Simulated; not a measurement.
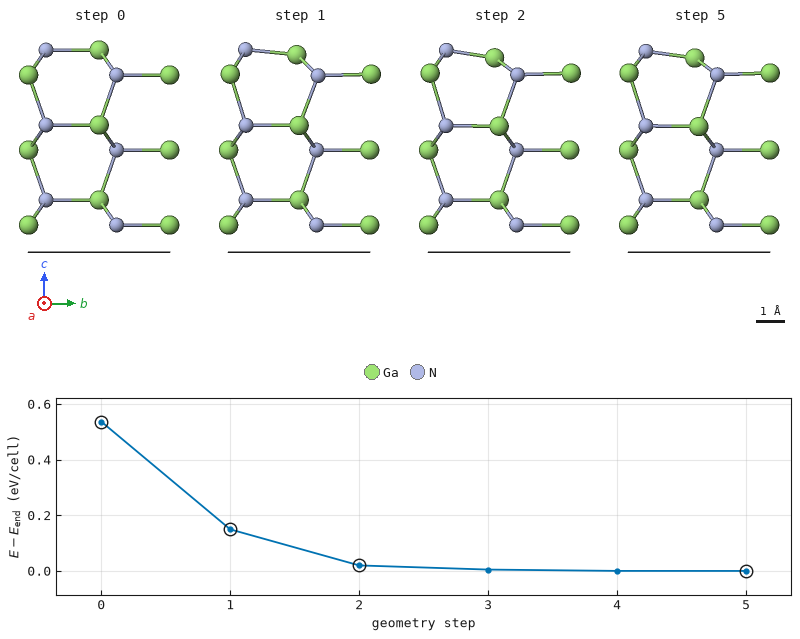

Frames of a constrained relaxation of a slab of composition GaN (cut from the P6_3mc phase), marked on the history of the run. Style: ball-and-stick. Shown: the 3 × 1 repeat of the cell, outlined in the plane, without the vacuum, along the a axis.

Case: clean slab, lower half held. The slab is the (1 0 0) face of GaN. 6 atoms are held fixed.

Theory: DFT PBEsol, scalar-relativistic, plane waves, PAW.

Input
```yaml
crystal:
  lattice:
    - [3.1825784895, 0.0, 0.0]
    - [0.0, 5.1854260771, 0.0]
    - [0.0, 0.0, 23.4311189168]
  atoms:
    - { symbol: Ga, position: [0.0, 0.000805893, 0.362765433] }
    - { symbol: "N", position: [0.0, 0.624194107, 0.362765433] }
    - { symbol: Ga, position: [0.5, 0.500805893, 0.4019753093] }
    - { symbol: "N", position: [0.5, 0.124194107, 0.4019753093] }
    - { symbol: Ga, position: [0.5, 0.000805893, 0.4803950619] }
    - { symbol: "N", position: [0.5, 0.624194107, 0.4803950619] }
    - { symbol: Ga, position: [0.0, 0.500805893, 0.5196049381] }
    - { symbol: "N", position: [0.0, 0.124194107, 0.5196049381] }
    - { symbol: Ga, position: [0.0, 0.000805893, 0.5980246907] }
    - { symbol: "N", position: [0.0, 0.624194107, 0.5980246907] }
    - { symbol: Ga, position: [0.5, 0.500805893, 0.637234567] }
    - { symbol: "N", position: [0.5, 0.124194107, 0.637234567] }
basis:
  ecutwfc: 420
kpoints:
  mp_grid: { grid: [8, 5, 1] }
hamiltonian:
  xc: pbesol
scf:
  occupations: { method: gaussian, width: 0.05 }
output:
  forces: true
  eigenvalues: true
  write_density: true
  write_potential: true
  elf: true
  volumetric_format: npy
relax:
  adjacent_minimum: "off"
  f_tol: 0.03
  max_steps: 70
  constraints: [{ sites: [0, 1, 2, 3, 4, 5] }]
efield:
  axis: 3
  dipole_correction: true
  ramp_width: 0.04
```

Launched with:
```bash
dft run input.yaml --threads 2 --pin off --max-ram 5120MiB --backend cpu --events-out ev --progress --plain --runs-dir out
```

Q: Describe the path.

A: Over 5 geometry steps the energy falls by 0.537 eV per cell of the calculation. The largest force component left free by the constraints goes from 2.1 to 0.0073 eV/Å. The atom that moves furthest is Ga11 (0.34 Å at 29° to the normal (−c side)). Largest moves by element: Ga 0.34 Å, N 0.05 Å. The cell doesn't change. Some distances before and after: Ga11–N12 1.953 → 1.812 Å, N8–Ga9 1.946 → 2.038 Å, Ga7–N10 1.946 → 2.023 Å, Ga9–N12 1.946 → 1.885 Å. Among the angles between lasting bonds that change: Ga7–N10–Ga11 109.7° → 99.1°, N10–Ga11–N12 109.2° → 118.5°, Ga9–N10–Ga11 109.2° → 115.2°. The run took 46 s on 2 threads of AMD EPYC 9R45 96-Core Processor (Zen 5) (shared host), peak memory 0.86 GiB. From step 0 to 1: Ga11 moves most (0.19 Å), energy −0.387 eV per cell of the calculation. From step 1 to 2: Ga11 moves most (0.14 Å), energy −0.130 eV per cell of the calculation. From step 2 to 5: Ga and N atoms move most (0.04 Å), energy −19.8 meV per cell of the calculation.

| step | E − E(0), meV/atom | largest force component, eV/Å |
| --- | --- | --- |
| 0 | 0.00 | 2.0582 |
| 1 | -32.28 | 1.0258 |
| 2 | -43.08 | 0.7120 |
| 3 | -44.32 | 0.2079 |
| 4 | -44.72 | 0.0454 |
| 5 | -44.73 | 0.0073 |
